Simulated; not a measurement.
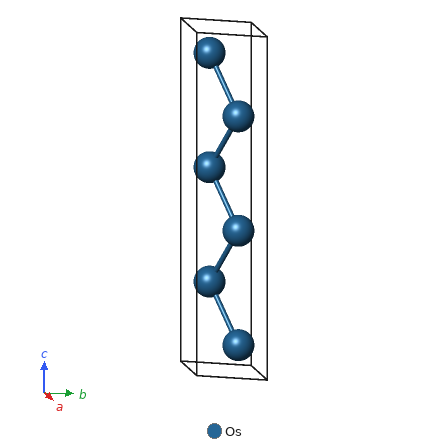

System: Os, space group P6_3/mmc (No. 194). The picture shows the cell.

Starting cell:
```xyz
6
Lattice="-2.7528 0.0000 0.0000 -1.3764 -2.3840 0.0000 0.0000 0.0000 13.0526" Properties=species:S:1:pos:R:3 pbc="T T T"
Os   -1.3764   -0.7947   11.9651
Os   -1.3764   -0.7947    3.2634
Os   -1.3764   -0.7947    7.6142
Os   -2.7528   -1.5893    1.0879
Os   -2.7528   -1.5893    5.4388
Os   -2.7528   -1.5893    9.7897
```

How it was computed, with an electronic-structure code: rigid opening of a crystal across a plane by lengthening cell vector c along the normal, one cut a cell, unrelaxed, by plane-wave density functional theory with PAW datasets, free energies less that of the undisturbed cell; scalar-relativistic. Level: PBE, no spin polarisation.

```json
{"setting": "wave cutoff", "value": "420 eV"}
{"setting": "k mesh", "value": "24×24×5"}
{"setting": "occupations", "value": "Gaussian"}
{"setting": "smearing width", "value": "0.15 eV"}
{"setting": "k shift", "value": "(0, 0, 0) (mesh steps)"}
{"setting": "start", "value": "relaxed"}
{"setting": "height of the cut", "value": "0 (fraction of cell vector c)"}
```

What does the calculation give for the separation energy against opening? The opening takes the values 0.0, 0.5, 1.0, 2.0, 3.0 Å.

The separation energy rises from 0.0 mJ/m² at opening 0.0 Å to 6091.8 mJ/m² at 3.0 Å.

```csv
opening (Å),separation energy (mJ/m²)
0.0,0.0
0.5,1651.7
1.0,3699.2
2.0,5710.0
3.0,6091.8
```

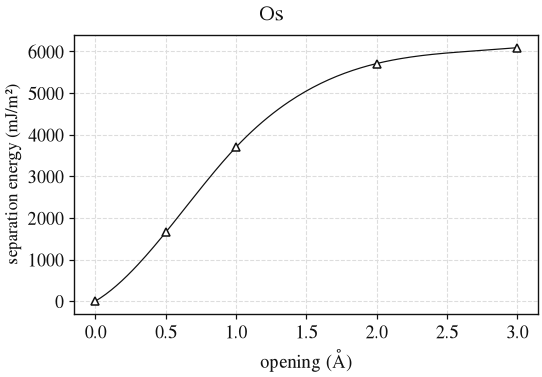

Cost: 5 of the runs behind this (PBE single point; inputs of 6 atoms) needed 18 to 64 s of wall time each (median 31 s), on 2 threads of Arm Neoverse V2. Launch command: `dft run input.yaml --threads 2 --pin off --max-ram 5120MiB --backend cpu --events-out ev --progress --plain --runs-dir out`. The hosts were shared, so the times are rough. The program was a development build.
